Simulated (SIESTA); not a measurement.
# Al: 7 runs along one coordinate

System: Al (Fm-3m, 1 atom in the cell).
Method: Kohn-Sham DFT of a periodic cell, LDA, PseudoDojo 0.4 standard, converted to PSML, no spin polarisation (SIESTA 5.4.2).

The 7 runs differ only in the geometry, by an even scaling of the cell at fixed fractional positions. The structure derives from an entry of the Crystallography Open Database.

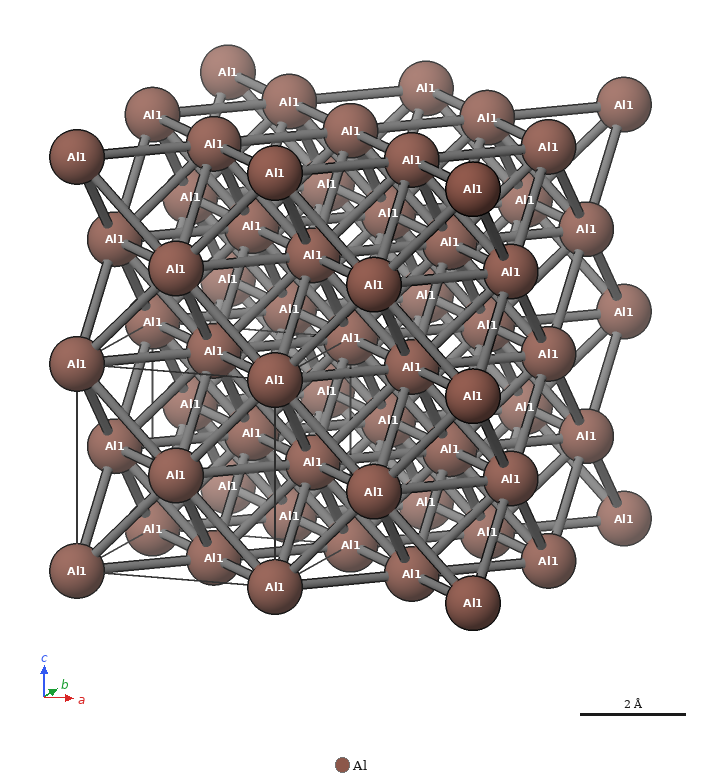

Figure 1. The structure of run 4 (ball-and-stick view of the cell 4 times as large as that of the calculation, set on its symmetry axes, repeated 2 × 2 × 2, seen slightly off an axis; atoms are numbered from 1 in the order of the input). An atom can appear more than once, as a periodic image.

## Input of run 4
```
SystemName                      Aluminum
SystemLabel                     Al
NumberOfSpecies                 1
NumberOfAtoms                   1
%block ChemicalSpeciesLabel
  1  13 Al
%endblock ChemicalSpeciesLabel

LatticeConstant                 1.0 Ang
%block LatticeVectors
     0.0000000000     2.0248050000     2.0248050000
     2.0248050000     0.0000000000     2.0248050000
     2.0248050000     2.0248050000     0.0000000000
%endblock LatticeVectors
AtomicCoordinatesFormat         Fractional
%block AtomicCoordinatesAndAtomicSpecies
     0.0000000000     0.0000000000     0.0000000000  1  Al
%endblock AtomicCoordinatesAndAtomicSpecies

%block kgrid.MonkhorstPack
   11   0   0  0.0
    0  11   0  0.0
    0   0  11  0.0
%endblock kgrid.MonkhorstPack
XC.Functional                   LDA
XC.Authors                      PW92
PAO.BasisSize                   DZP
PAO.EnergyShift                 0.003 Ry
Mesh.Cutoff                     500 Ry
OccupationFunction              FD
ElectronicTemperature           0.05 eV
MaxSCFIterations                120
SCF.MustConverge                false
SCF.Mixer.Method                Pulay
SCF.Mixer.Weight                0.25
SCF.Mixer.History               8
SCF.DM.Tolerance                5.0e-05
SCF.H.Tolerance                 1.0e-03 eV
WriteForces                     true
Charge.Mulliken                 end
```

Command:
```bash
siesta Al.fdf > Al.out 2>&1
```

Lattice vectors (Å) and fractional positions of run 4:
```
   0.000000    2.024805    2.024805
   2.024805    0.000000    2.024805
   2.024805    2.024805    0.000000
Al  0.000000  0.000000  0.000000
```

Run 5 differs from it as follows:
```diff
-     0.0000000000     2.0248050000     2.0248050000
-     2.0248050000     0.0000000000     2.0248050000
-     2.0248050000     2.0248050000     0.0000000000
+     0.0000000000     2.0382146954     2.0382146954
+     2.0382146954     0.0000000000     2.0382146954
+     2.0382146954     2.0382146954     0.0000000000
```

## Results, with one run withheld

```csv
run,volume per atom (Å³),"free energy per atom, from the lowest run given (meV)",pressure (GPa)
1,15.607,0.89,1.43
2,15.939,0.00,−0.50
3,16.271,2.87,−2.20
4,16.603,9.05,−3.70
5,16.935,?,?
6,17.267,29.84,−6.19
7,17.599,43.75,−7.20
```

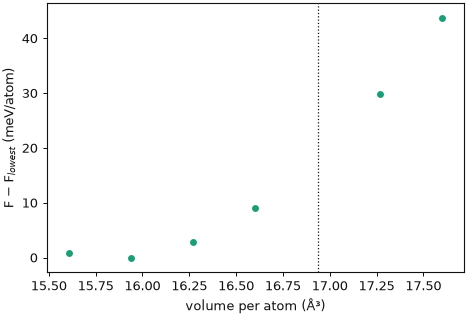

Figure 2. Free energy per atom of the runs given; the dotted line marks run 5.

Estimate the energy of run 5 from the others.

A cubic polynomial in V^(−2/3) (the Birch–Murnaghan form), fitted to the 6 runs given, misses them by at most 0.01 meV per atom. With x = V^(−2/3) − 0.15415 Å⁻², it reads F = 7.282 − 3387.9 x + 3.798e+05 x² + 1.3904e+06 x³ (meV per atom). At run 5 it gives 18.16 meV per atom, and the run itself gives 18.15. The slope of the fit gives a pressure −dF/dV of −5.04 GPa there, and the run prints −5.03 GPa. The fit has its minimum at 15.846 Å³ per atom, where V d²F/dV² gives 89.9 GPa: the bulk modulus at this level, since symmetry fixes the shape and the positions.

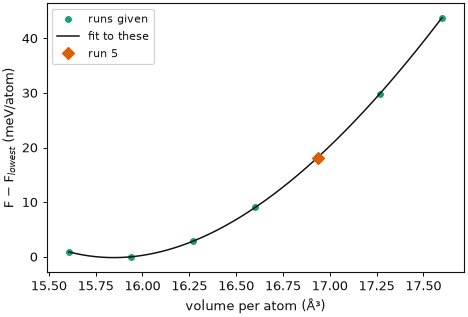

Figure 3. The fit and the withheld run.

## Some lines of the output (run 5)
```
[...]
outcell: Cell volume (Ang**3)        :     16.9348
stepf: Fermi-Dirac step function
siesta: Etot    =       -64.225822
siesta: FreeEng =       -64.229861
        iscf     Eharris(eV)        E_KS(eV)     FreeEng(eV)     dDmax    Ef(eV) dHmax(eV)
siesta: E_KS(eV) =              -64.2272
siesta: E_KS - E_eggbox =       -64.2272
siesta: Etot    =       -64.227237
siesta: FreeEng =       -64.231290
siesta:         Fermi =      -5.895912
siesta: Cell volume =         16.934789 Ang**3
    Orbital volume contribution        =           1.830624 eV
```

Notes: Points of doubt noted for this run: mulliken charges of long orbitals. With a small basis of atomic orbitals these values can differ much from converged plane-wave results.

Timing: 7 timed runs behind this (LDA single point) took 18 to 22 s of wall time each (median 19 s), on one thread of AMD EPYC 9R45 (Zen 5). The hosts were shared, so the times are rough.
